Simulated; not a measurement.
```
Sc Pt
1.0
     3.89774    0.00000    0.00000
     0.00000    3.89774    0.00000
     0.00000    0.00000    3.89774
Sc Pt
1 3
Direct
  0.00000 0.00000 0.00000
  0.00000 0.50000 0.50000
  0.50000 0.00000 0.50000
  0.50000 0.50000 0.00000
```

Space group Pm-3m; changed on purpose from its base cell (volume × 0.98, shape and atoms relaxed); computed pressure about 5 GPa in this cell; computed without spin polarisation.

Method: DFT LDA, scalar-relativistic, plane waves, PAW.

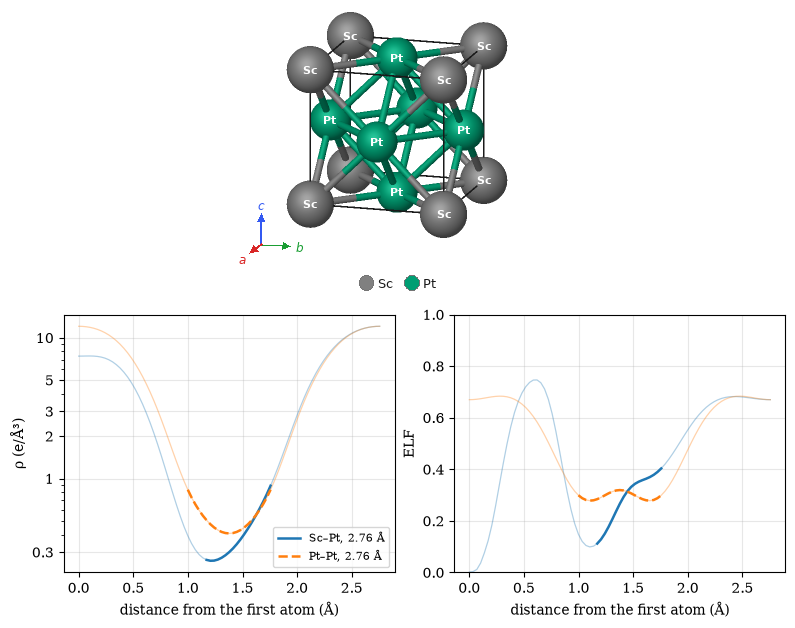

ScPt3. Valence charge density (pseudo) and ELF along straight lines between neighbouring atoms. Thin, pale parts lie inside the atomic spheres. The structure is drawn too.

The density is the valence pseudo-density of a PAW calculation; it isn't the true density close to the nuclei.

Question: What can be read from the curves?

Answer: Sc–Pt (2.76 Å): ρ at the midpoint is about 0.3 e/Å³, with its minimum of 0.26 e/Å³ about 1.2 Å from Sc; the ELF is about 0.25 at the midpoint: no localised pair shows between them.
Pt–Pt (2.76 Å): ρ is about 0.41 e/Å³ halfway; the ELF is about 0.30 at the midpoint; no localised pair shows between them.

A run of the LDA single point behind this (4 atoms in its input) took 8 s of wall time on one thread of Arm Neoverse V1, with a peak memory of 0.38 GiB. Launch command: `dft run input.yaml --threads 1 --pin off --max-ram 3072MiB --backend cpu --events-out ev --progress --plain --runs-dir out`. The host was shared with other jobs. The program was a development build.
